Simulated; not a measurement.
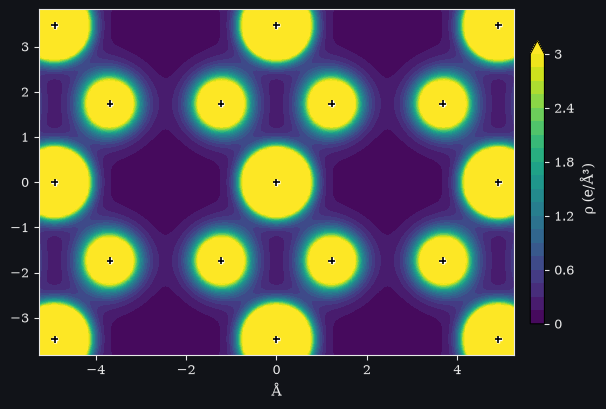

The valence pseudo-density on a plane through atoms (crosses mark nuclei in the plane).

Level of theory: DFT r2SCAN, scalar-relativistic, plane waves, PAW.

Candidates:
A. HfO2, a = 4.91 Å, b = 4.91 Å, c = 4.91 Å, α = 90.00°, β = 90.00°, γ = 90.00°. Space group Fm-3m; changed on purpose from its base cell (strain -0.040 along x and y, -0.040 along z, atoms carried along); computed pressure about 29 GPa in this cell.
B. SnSe, a = 11.67 Å, b = 4.12 Å, c = 4.70 Å, α = 90.00°, β = 90.00°, γ = 90.00°. Space group Pnma; a structure from a database of computed crystals, not necessarily the ambient phase.
C. BN, a = 2.54 Å, b = 4.21 Å, c = 4.41 Å, α = 90.00°, β = 90.00°, γ = 89.99°. Space group P6₃mc; a structure from a database of computed crystals, not necessarily the ambient phase; changed on purpose from its base cell (atom 2 moved 0.75 A; relaxed back).

**Which candidate gave the map?**

Candidate A: HfO2 on the (011) plane of the conventional cell, which holds Hf and O. Hf–O (2.13 Å): ρ at the midpoint is about 0.68 e/Å³.

Wall times: r2SCAN single point (3 atoms), 8.4 s on one thread; r2SCAN cell relaxation (2 runs, 8 atoms), 9.8 to 13 min each on 1 to 2 threads. They ran on Intel Xeon at 2.5 GHz (Skylake/Cascade Lake). Each time covers all that its run computed. The hosts were shared with other jobs. The program was a development build.
